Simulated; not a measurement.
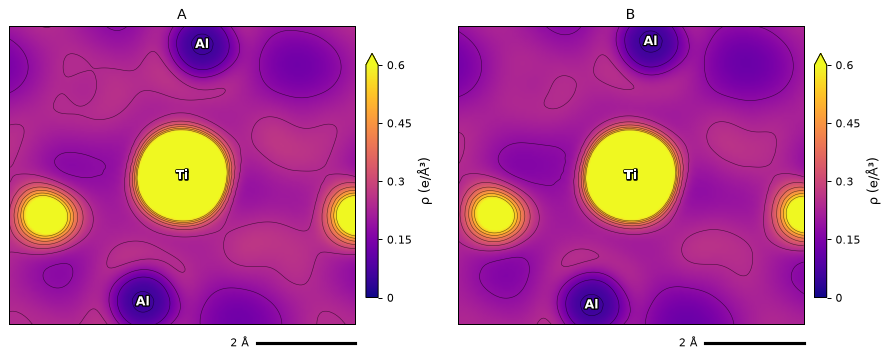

TiAl2. The valence electron density of two cells that differ in size and shape, on the (011) plane of each (indices in the axes of the calculation cell), at one length scale and on one colour scale; one has 14.5 and the other 15.1 Å³ an atom.

Level of theory: DFT LDA, scalar-relativistic, plane waves, PAW.

The larger cell:

```
Ti Al
1.0
     1.94905   -6.02668    0.00000
     1.94905    6.02668    0.00000
     0.00000    0.00000    3.86160
Ti Al
2 4
Cartesian
  1.9491 -1.8810 0.0000
  1.9491 1.8810 0.0000
  0.0000 0.0000 0.0000
  1.9491 -3.9412 1.9308
  1.9491 3.9412 1.9308
  1.9491 0.0000 1.9308
```

The smaller cell: a = 6.361 Å, b = 6.361 Å, c = 3.676 Å, α = 90.00°, β = 90.00°, γ = 144.16°.

Question: Which is the denser cell? Describe the effect of the change.

Answer: Panel A is the smaller cell, by 4 % in volume. From the larger cell to the smaller, one Ti–Al contact goes from 2.75 to 2.69 Å, and the density at its midpoint from 0.22 to 0.23 e/Å³; the pressure goes from 0.0 to 5 GPa.

PAW datasets: the set soft_1.

Time and hardware: of two timed runs behind this (LDA single point; inputs of 6 atoms), the shorter needed 18 s of wall time and the longer 20 s, on 4 threads of Arm Neoverse V1. The hosts were shared with other jobs. The program was a development build.
